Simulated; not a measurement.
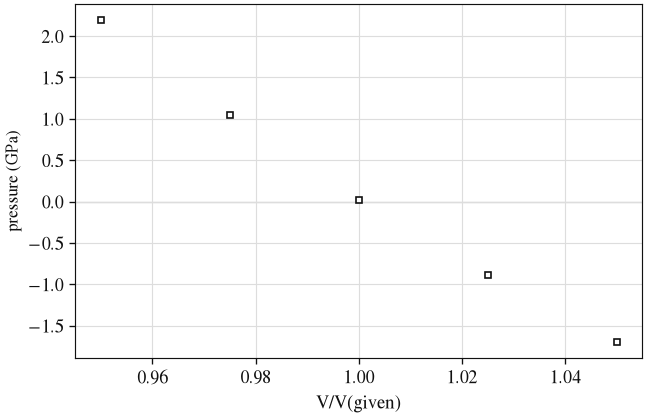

The picture above shows the pressure against V/V(given).

How it was computed, with an electronic-structure code: periodic Kohn-Sham DFT of a crystal at fixed atoms, scaled to the stated factor times the given cell; pressure positive in compression, energy less spherical unpolarised free atoms. Level: PBE.

Question: For which of these solids was it computed?
A. Rb, Im-3m (No. 229), 88.4 Å³/atom
B. Zr, Fm-3m (No. 225), 22.9 Å³/atom
C. SbAs, F-43m (No. 216), 35.1 Å³/atom

Answer: C, SbAs: pressure from −1.694 GPa to 2.189 GPa. The others give: Zr, pressure from −2.379 GPa to 5.119 GPa; Rb, pressure from −0.019 GPa to 0.234 GPa.

For SbAs, limits of the calculation: no spin-orbit coupling on heavy atoms.

Time and hardware: 15 timed runs behind this took 2.6 to 21 s of wall time each (median 5.5 s), on one thread (processor not recorded). The program was a development build.
